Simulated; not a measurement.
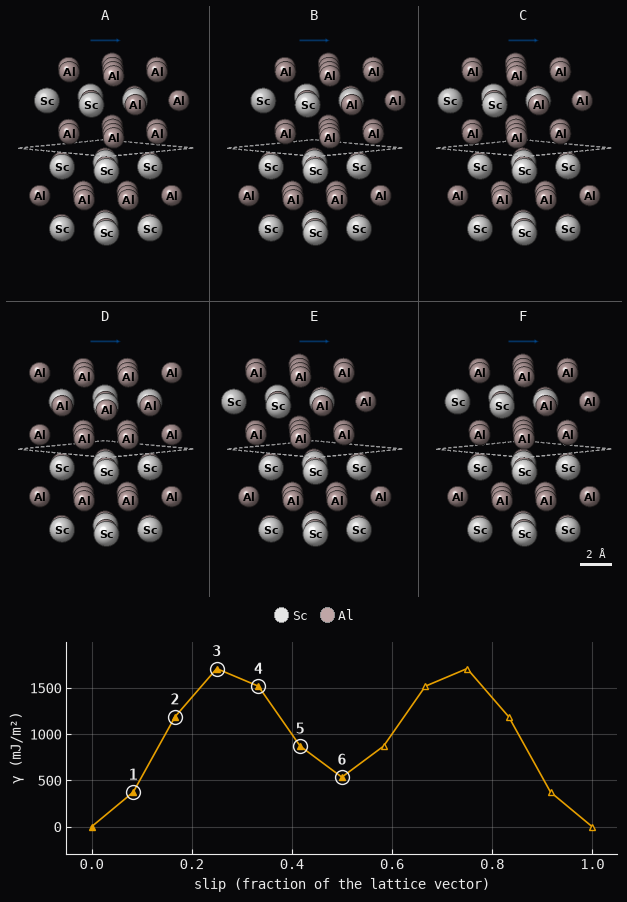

Crystalline ScAl3 (Pm-3m): the crystal above a cut along the (1 0 0) plane of the conventional cell (between a plane of Al/Sc below and one of Al above, 2.05 Å apart) is slid rigidly by fractions of an in-plane lattice vector 5.81 Å long (a generalised stacking fault). One cut stands in each cell, which starts 12.3 Å high; nothing is relaxed, and the dashed outline marks the cut, the arrow on top the direction of slip. The frames are shuffled; the numbered points of the plot belong to them. Hollow markers are points alike by symmetry, not computed again. A spheres-only model of the layers on both sides of the cut, seen from the side, nearly along the cut plane.

The calculation used DFT PBE, scalar-relativistic, plane waves, PAW. (plane-wave cutoff 420 eV; k-point mesh 11 × 11 × 4; occupations gaussian; smearing width 0.15 eV; no spin polarisation). Energies (free energies at the smearing named) are counted from the relaxed crystal.

Question: Match the frames to the points.

Answer: Point 1 is frame E (the slip 0.083, 374 mJ/m²); 2 is frame C (the slip 0.167, 1188 mJ/m²); 3 is frame F (the slip 0.25, 1709 mJ/m²); 4 is frame A (the slip 0.333, 1519 mJ/m²); 5 is frame B (the slip 0.417, 871 mJ/m²); 6 is frame D (the slip 0.50, 536 mJ/m²). The curve starts and ends at zero, since a full lattice vector restores the crystal. Its highest computed point is 1709 mJ/m² at slip 0.25 and 0.75. The local minimum at 0.50 (536 mJ/m²) is a metastable fault on this line; the lower of the two humps that part it from the perfect crystal is 1709 mJ/m² high. The path is symmetric about half-way. Relaxation across the fault would lower the values.

Timing: 7 of the runs behind this (PBE single point; inputs of 12 atoms) needed 20 to 67 s of wall time each (median 47 s), on 2 threads of Arm Neoverse V1. Launch command: `dft run input.yaml --threads 2 --pin off --max-ram 5120MiB --backend cpu --events-out ev --progress --plain --runs-dir out`. The hosts were shared with other jobs. The program was a development build.
